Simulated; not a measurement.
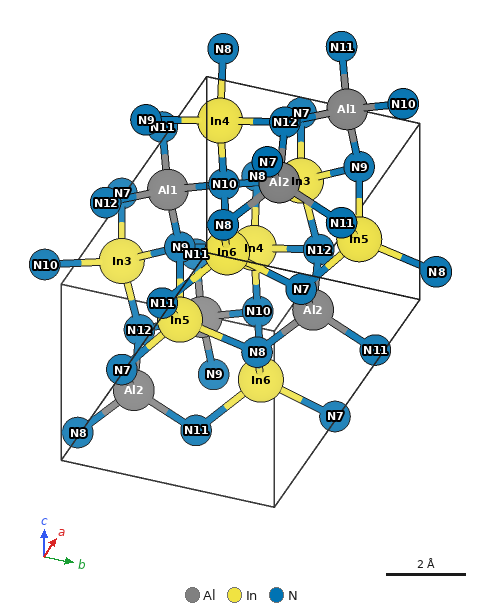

This is crystalline AlIn2N3 (set up in Cmc2_1). A ball-and-stick model of the conventional cell (2 times the calculation's cell), seen from a free direction. Lengths and directions refer to the drawn axes.

Level of theory: DFT PBEsol, scalar-relativistic, plane waves, PAW. Set-up: plane-wave cutoff 420 eV; k-point mesh 6 × 6 × 6; occupations gaussian; smearing width 0.02 eV; no spin polarisation.

The variant: Equal strain along all axes, −3.0 %, is applied. The cell is then held and the atoms relaxed.

Input file:
```yaml
crystal:
  lattice:
    - [4.9406989783, -2.8433680815, 0.0]
    - [4.9406989783, 2.8433680815, 0.0]
    - [0.0, 0.0, 5.2816658487]
  atoms:
    - { symbol: Al, position: [0.3402255789, 0.6597744211, 0.989203993] }
    - { symbol: Al, position: [0.6597744211, 0.3402255789, 0.489203993] }
    - { symbol: In, position: [0.9873498701, 0.3362544987, 0.9871390106] }
    - { symbol: In, position: [0.6637455013, 0.0126501299, 0.9871390106] }
    - { symbol: In, position: [0.0126501299, 0.6637455013, 0.4871390106] }
    - { symbol: In, position: [0.3362544987, 0.9873498701, 0.4871390106] }
    - { symbol: "N", position: [0.9711972354, 0.332112903, 0.3853166305] }
    - { symbol: "N", position: [0.667887097, 0.0288027646, 0.3853166305] }
    - { symbol: "N", position: [0.0288027646, 0.667887097, 0.8853166305] }
    - { symbol: "N", position: [0.332112903, 0.9711972354, 0.8853166305] }
    - { symbol: "N", position: [0.3680405572, 0.6319594428, 0.3378847247] }
    - { symbol: "N", position: [0.6319594428, 0.3680405572, 0.8378847247] }
basis:
  ecutwfc: 420
kpoints:
  mp_grid: { grid: [6, 6, 6] }
hamiltonian:
  xc: pbesol
scf:
  occupations: { method: gaussian, width: 0.02 }
output:
  forces: true
  stress: true
  eigenvalues: true
relax:
  adjacent_minimum: "off"
  f_tol: 0.008
  max_steps: 40
```

Command:
```bash
dft run input.yaml --threads 2 --pin off --max-ram 5120MiB --backend cpu --events-out ev --progress --plain --runs-dir out
```

> What is the effect?

Energy change: +59.3 meV per atom. Pressure: 0.0 GPa before, 17.4 GPa after. The principal stresses (compression positive) are 17.7 GPa along a, 17.5 GPa along b, 17.0 GPa along c. The gap on the k-mesh goes from 0.95 to 1.32 eV. The volume changes by −8.7 %, with a 10.187 → 9.881 Å (−3.0 %), b 5.863 → 5.687 Å (−3.0 %), c 5.445 → 5.282 Å (−3.0 %). The largest moves relative to the cell, 0.015 Å, are those of N11 and N12. N11 goes along [0 −3 −2]. By element the largest moves are N 0.015 Å, In 0.013 Å, Al 0.007 Å. Among the bonded contacts that change: In–N 2.157 → 2.091 to 2.095 Å, Al–N 1.908 → 1.845 Å, Al–N 1.895 → 1.836 to 1.840 Å, In–N 2.168 → 2.109 Å. The space group stays Cmc2_1 (No. 36).

Drawn alike, the variant:

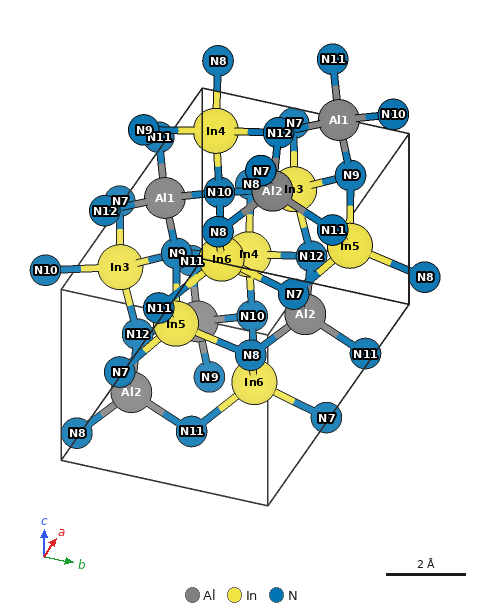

Wall-clock times with 12 atoms in the input, where recorded: PBEsol single point, 14 s; PBEsol relaxation, 53 s. They ran on 2 threads of Intel Xeon Platinum 8488C (Sapphire Rapids). This isn't a like-for-like benchmark. The hosts were shared, and the program was a development build.
